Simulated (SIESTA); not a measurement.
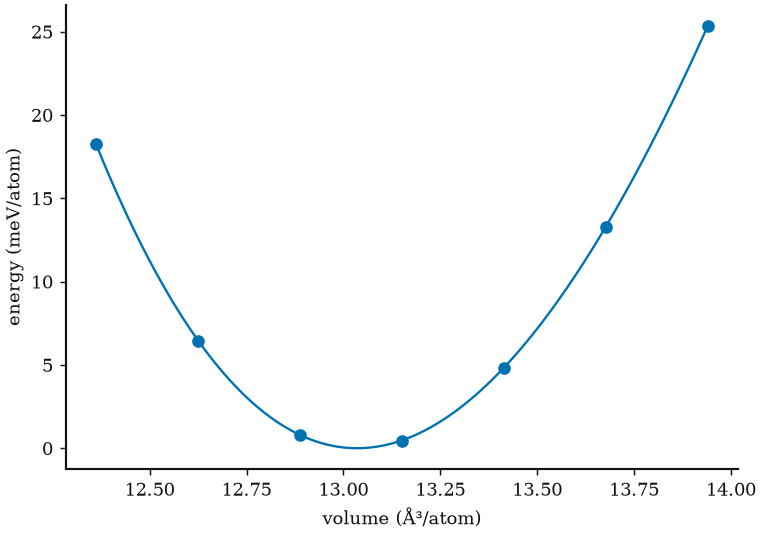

Plotted: energy against volume.

Calculation (SIESTA 5.4.2): DFT in numerical atomic orbitals with pseudopotentials, no spin polarisation; energies at scaled volumes of the given cell, shape and fractions fixed, counted from the fit's minimum, third-order Birch-Murnaghan fit. Level: PBEsol.

### For which of these solids was it computed?
A. NbRh, P4/mmm (No. 123)
B. PbO₂, Fm-3m (No. 225)
C. CaF₂, P4/mmm (No. 123)
D. HfC, Fm-3m (No. 225)

B, PbO₂: energy from 0.46 meV/atom to 25.36 meV/atom, V0 13.04 Å³/atom, B0 150 GPa. The others give: CaF₂, energy from 0.31 meV/atom to 43.07 meV/atom, V0 13.43 Å³/atom, B0 92.4 GPa; NbRh, energy from 0.61 meV/atom to 61.22 meV/atom, V0 15.5 Å³/atom, B0 248 GPa; HfC, energy from 0.28 meV/atom to 49.68 meV/atom, V0 12.39 Å³/atom, B0 252 GPa.

For CaF₂, limits of the calculation: mulliken charges of long orbitals; the atomic fractions, and in a volume scan the shape, are frozen while scaling, which makes layered, chain and framework solids too stiff.

For HfC, limits of the calculation: mulliken charges of long orbitals; short basis over semicore shells.

For NbRh, limits of the calculation: mulliken charges of long orbitals; the atomic fractions, and in a volume scan the shape, are frozen while scaling, which makes layered, chain and framework solids too stiff.

For PbO₂, limits of the calculation: mulliken charges of long orbitals; spin-orbit coupling left out, heavy elements.

Timing: 4 timed runs behind this (PBEsol equation of state; inputs of 2 to 3 atoms) took 7.2 to 12 min of wall time each, on one thread of various AMD EPYC and Arm Neoverse processors. The hosts were shared with other jobs, which can slow a run.
